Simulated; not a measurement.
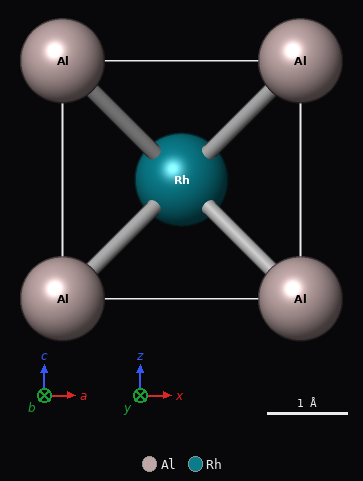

Crystalline AlRh (Pm-3m): the cell is strained in shear in the xz plane, with the atoms kept at their fractional coordinates. x, y and z are the Cartesian axes of the input. The picture shows the reference cell. Style: ball-and-stick. Shown: the cell of the calculation, along the b axis.

All numbers below come from DFT PBEsol, scalar-relativistic, plane waves, PAW. (plane-wave cutoff 420 eV; k-point mesh 16 × 16 × 16; occupations gaussian; smearing width 0.15 eV; no spin polarisation). Energies (free energies at the smearing named) are counted from the cell as listed in its source, which wasn't relaxed.

The input:
```yaml
crystal:
  lattice:
    - [2.97732247, 0.0, 0.0]
    - [0.0, 2.97732247, 0.0]
    - [0.0, 0.0, 2.97732247]
  atoms:
    - { symbol: Al, position: [0.0, 0.0, 0.0] }
    - { symbol: Rh, position: [0.5, 0.5, 0.5] }
basis:
  ecutwfc: 420
kpoints:
  mp_grid: { grid: [16, 16, 16] }
hamiltonian:
  xc: pbesol
scf:
  occupations: { method: gaussian, width: 0.15 }
output:
  forces: true
  stress: true
  eigenvalues: true
```

Launched with:
```bash
dft run input.yaml --threads 1 --pin off --max-ram 1228MiB --backend cpu --events-out ev --progress --plain --runs-dir out
```

**What energies does the calculation give (the strain: −0.0600, −0.0450, −0.0300, −0.0150, 0.0000, 0.0150, 0.0300, 0.0450, 0.0525, 0.0600)?**

| engineering shear strain | energy change (meV/atom) |
| --- | --- |
| −0.0600 | 17.6 |
| −0.0450 | 9.9 |
| −0.0300 | 4.4 |
| −0.0150 | 1.1 |
| 0.0000 | 0.0 |
| 0.0150 | 1.1 |
| 0.0300 | 4.4 |
| 0.0450 | 9.9 |
| 0.0525 | 13.5 |
| 0.0600 | 17.6 |

Points that are alike by symmetry were computed once.

The lowest computed point lies at the strain 0.00 (0.0 meV/atom). At the ends of the scan the energy is 17.6 meV/atom (−0.06) and 17.6 meV/atom (0.06). The unrelaxed reference is under a pressure of −1.1 GPa. The distortion takes the space group from Pm-3m to Cmmm. At the strain −0.06 the cell of the drawing goes a 2.977 → 2.979 Å, c 2.977 → 2.979 Å, β 90.0° → 93.4°.

Timing: 6 of the runs behind this (PBEsol single point; inputs of 2 atoms) needed 3.3 to 16 s of wall time each (median 12 s), on one thread (processor not recorded). The program was a development build.
